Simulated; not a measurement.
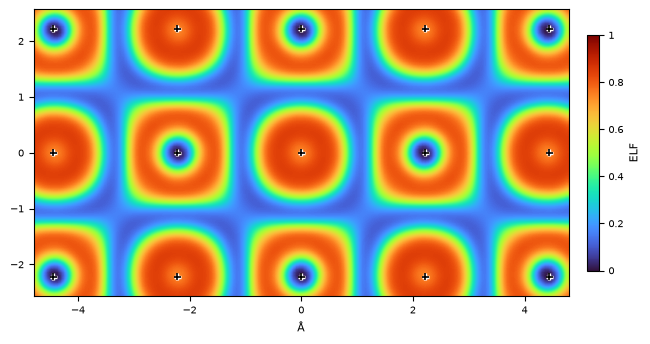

The electron localisation function on a plane through atoms (crosses mark nuclei in the plane).

Computed with DFT PBE, scalar-relativistic, plane waves, PAW.

Candidates:
A. HfN, a = 4.44 Å, b = 4.44 Å, c = 4.44 Å, α = 90.00°, β = 90.00°, γ = 90.00°. Space group Fm-3m; computed pressure about 22 GPa in this cell; computed without spin polarisation.
B. Te$_{2}$Mo (slab), a = 3.56 Å, b = 3.56 Å, c = 30.83 Å, α = 90.00°, β = 90.00°, γ = 120.00°. Computed without spin polarisation.

**Which system is this?**

Candidate A: HfN on the (010) plane of the conventional cell, which holds Hf and N. Hf–N (2.22 Å): the ELF peaks at about 0.80 in the valence shell of N, 0.6 Å from its nucleus, and drops to about 0.15 between the two atoms: no localised pair shows between them. Hf–Hf (3.14 Å): the ELF is about 0.15 at the midpoint (no shared electron pair shows on this line).

Cost: of two timed runs behind this (PBE cell relaxation), the shorter needed 17 s of wall time and the longer 36 s, on 1 to 4 threads of Intel Xeon Platinum 8259CL (Skylake/Cascade Lake) or Intel Xeon Platinum 8488C (Sapphire Rapids). Shared hosts; development build.
